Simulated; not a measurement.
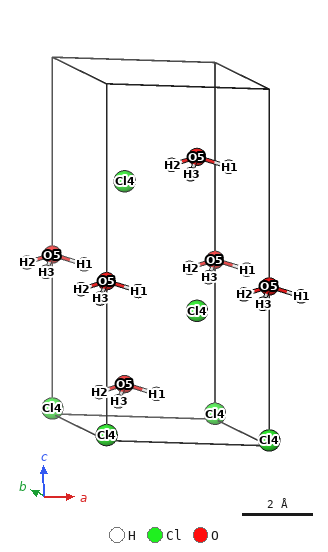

This is crystalline H3ClO (set up in R3m) in its unrelaxed database cell. The picture is a ball-and-stick view of the conventional cell (3 times the calculation's cell), seen slightly off an axis. Lengths and directions refer to the drawn axes.

Computed with an electronic-structure code, DFT PBE, scalar-relativistic, plane waves, PAW. (plane-wave cutoff 420 eV; k-point mesh 6 × 6 × 6; occupations gaussian; smearing width 0.02 eV; no spin polarisation)

The variant: The cell is strained by +8.8 % along c and −0.2 % across it (volume +8.3 %) and atoms are displaced by up to 0.32 Å (root mean square over those that move 0.16 Å) relative to the cell: Cl4 0.07 Å along +c, H1 0.10 Å along [−3 −1 2], O5 0.32 Å along −c. No relaxation follows.

Input
```yaml
crystal:
  lattice:
    - [2.38589005, 1.3774942627, 3.7893321784]
    - [-2.38589005, 1.3774942627, 3.7893321784]
    - [0.0, -2.7549885253, 3.7893321784]
  atoms:
    - { symbol: H, position: [0.6446483902, 0.3096339254, 0.3096339254] }
    - { symbol: H, position: [0.3096339254, 0.6446483902, 0.3096339254] }
    - { symbol: H, position: [0.3096339254, 0.3096339254, 0.6446483902] }
    - { symbol: Cl, position: [0.0211699794, 0.0211699794, 0.0211699794] }
    - { symbol: O, position: [0.4189147795, 0.4189147795, 0.4189147795] }
basis:
  ecutwfc: 420
kpoints:
  mp_grid: { grid: [6, 6, 6] }
hamiltonian:
  xc: pbe
scf:
  occupations: { method: gaussian, width: 0.02 }
output:
  forces: true
  stress: true
  eigenvalues: true
  populations: true
```

> What is the effect?

Energy change: +169 meV per atom. Pressure: 0.1 GPa before, 9.7 GPa after. The principal stresses (compression positive) are −0.6 GPa along c and 14.9 GPa across it. The largest forces, 4.2 eV/Å, act on H1, H2 and H3; on H1 it points along [2 1 0]. The forces have little in common with the displacements (cosine −0.28). Near-neighbour distances before and after: H–O 1.030 → 0.923 Å. The space group stays R3m (No. 160).

Drawn alike, the variant:

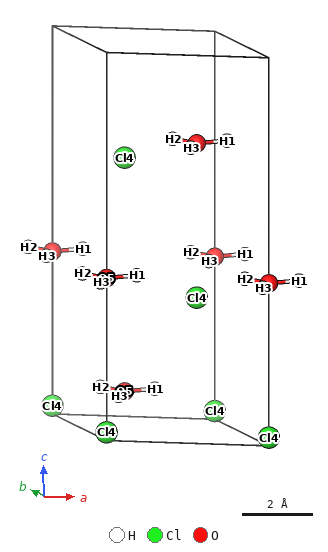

Cost: of two timed runs behind this (PBE single point; inputs of 5 atoms), the shorter needed 3.9 s of wall time and the longer 5.1 s, on one thread (processor not recorded). The program was a development build.
